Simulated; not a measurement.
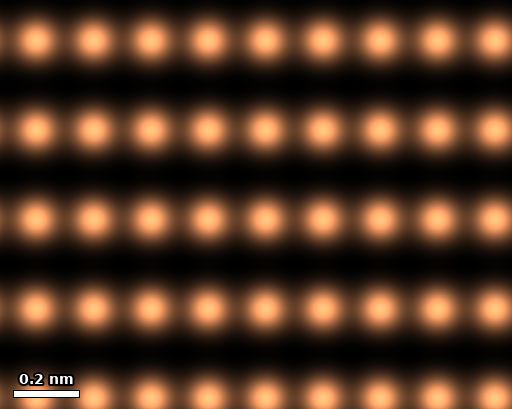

An image along [210] of one of the structures below (computed or model cells, partly hypothetical, each in its standard cell). Simulated as the projected potential of neutral atoms (B = 0.8 Å²) blurred by a 0.77 Å probe, the thin-sample limit of integrated differential phase contrast.

A. Y
Space group P6/mmm (No. 191). a = 5.476 Å, b = 5.476 Å, c = 3.409 Å, α = 90.00°, β = 90.00°, γ = 120.00°
| atom | site | symmetry | x | y | z |
| --- | --- | --- | --- | --- | --- |
| Y | 1a | 6/mmm | 0.0000 | 0.0000 | 0.0000 |
| Y | 2d | -6m2 | 0.3333 | 0.6667 | 0.5000 |

B. Y
Space group P6_3/mmc (No. 194). a = 3.539 Å, b = 3.539 Å, c = 5.525 Å, α = 90.00°, β = 90.00°, γ = 120.00°
```csv
atom,site,symmetry,x,y,z
Y,2c,-6m2,0.3333,0.6667,0.2500
```

C. Y
Space group Fm-3m (No. 225). a = 5.101 Å, b = 5.101 Å, c = 5.101 Å, α = 90.00°, β = 90.00°, γ = 90.00°
```csv
atom,site,symmetry,x,y,z
Y,4a,m-3m,0.0000,0.0000,0.0000
```

D. Y
Space group Im-3m (No. 229). a = 4.078 Å, b = 4.078 Å, c = 4.078 Å, α = 90.00°, β = 90.00°, γ = 90.00°
```csv
atom,site,symmetry,x,y,z
Y,2a,m-3m,0.0000,0.0000,0.0000
```

Q: Which structure was imaged?

B, Y. Along [210] the projected cells are A 2.74 × 3.41 Å, 90°; B 1.77 × 2.76 Å, 90°; C 1.14 × 2.55 Å, 90°; D 1.82 × 2.23 Å, 114°. The image repeats as B does.

Structure B: the geometry relaxed with DFT, LDA (PW92), plane waves (420 eV) with PAW, scalar-relativistic.

Run times: 4 timed runs behind this took 1.4 to 15 s of wall time each, on 2 to 4 threads of Arm Neoverse V2 or Intel Xeon Platinum 8375C (Ice Lake), where recorded. Launch command of the longest: `dft run input.yaml --threads 2 --pin off --max-ram 6144MiB --backend cpu --events-out ev --progress --plain --runs-dir out`. Some hosts were shared with other jobs. The program was a development build.
